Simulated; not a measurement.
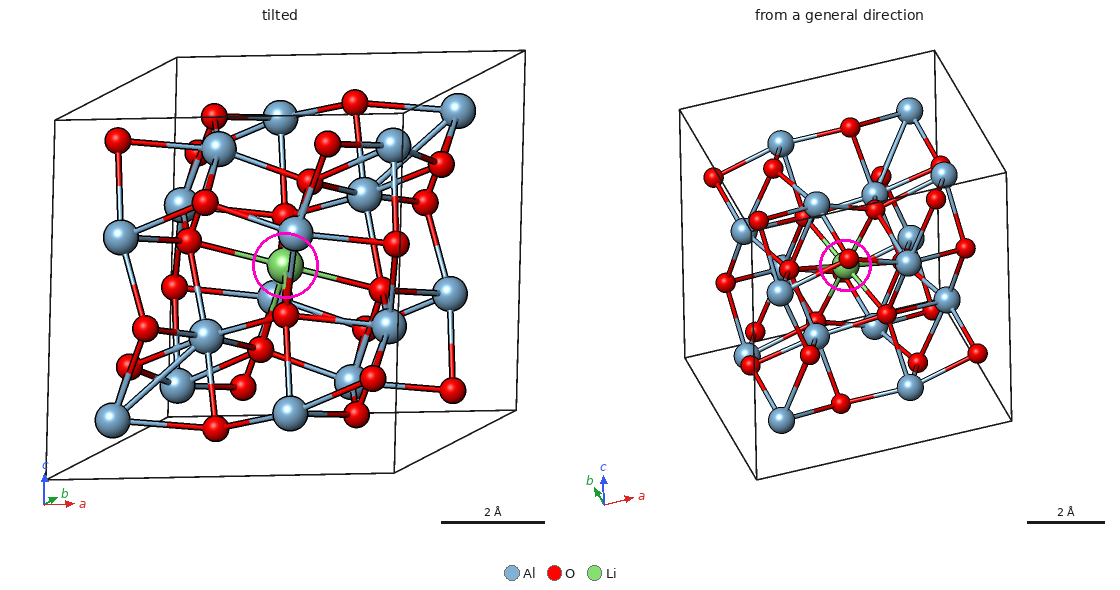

Ball-and-stick representation of a periodic structure, projected slightly off an axis and from a general direction. The supercell is outlined; an atom on or near a face, edge or corner is repeated at each equivalent position. The host is Al2O3, in a cell of 40 sites, and the cell carries a charge of +1. A ring marks the defect's site.

> Where does the cell differ from the host, and how?

An interstitial lithium atom. It is bonded to six O in an octahedral arrangement at about 2.0 Å.

The atoms were relaxed in the host's cell with DFT PBE, scalar-relativistic, plane waves, PAW.

Run time: the PBE relaxation behind this (41 atoms in its input) took 20 s of wall time on 8 threads of Arm Neoverse V2, with a peak memory of 1.2 GiB. The machine was shared, and the program was a development build.
